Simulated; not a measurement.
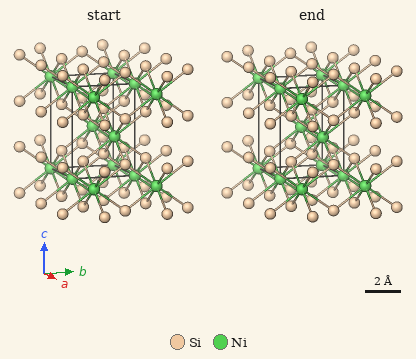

The structure of a crystal of Si$_{2}$Ni (set up in Immm) before (left) and after (right) a relaxation, at one scale.

Style: ball-and-stick. Shown: the cell of the calculation, repeated 2 × 1 × 1 with one cell outlined, slightly off an axis.

Case: uniaxial strain along a of +4.0 %; b, c and atoms relaxed.

These are results of DFT PBE, scalar-relativistic, plane waves, PAW, not measurements. Settings: plane-wave cutoff 420 eV; k-point mesh 10 × 10 × 8; occupations gaussian; smearing width 0.1 eV; no spin polarisation; cell relaxed at fixed a, angles; force threshold 0.008 eV/Å; at most 40 steps.

### Summarise the run.

The run was cut off at its time limit before it had confirmed the relaxation, so the last structure need not be the relaxed one. The largest moves relative to the cell, 0.011 Å, are those of Si atoms. Ni stays in place. Cell: a unchanged at 4.006 Å, b 3.813 → 3.856 Å (+1.1 %), c 5.392 → 5.294 Å (−1.8 %). Volume −0.7 %. Some distances before and after: Ni–Si 2.407 → 2.388 Å, Ni–Si 2.342 → 2.351 Å. The space group stays Immm (No. 71). After 2 geometry steps the energy has fallen by 20.0 meV per cell of the calculation. The largest force component goes from 0.22 to 0.0064 eV/Å. Pressure: −2.54 GPa at the start and −1.71 GPa at the end. The run took 3.8 min on 1 thread of Arm Neoverse N1, with other jobs on the host, peak memory 0.66 GiB.
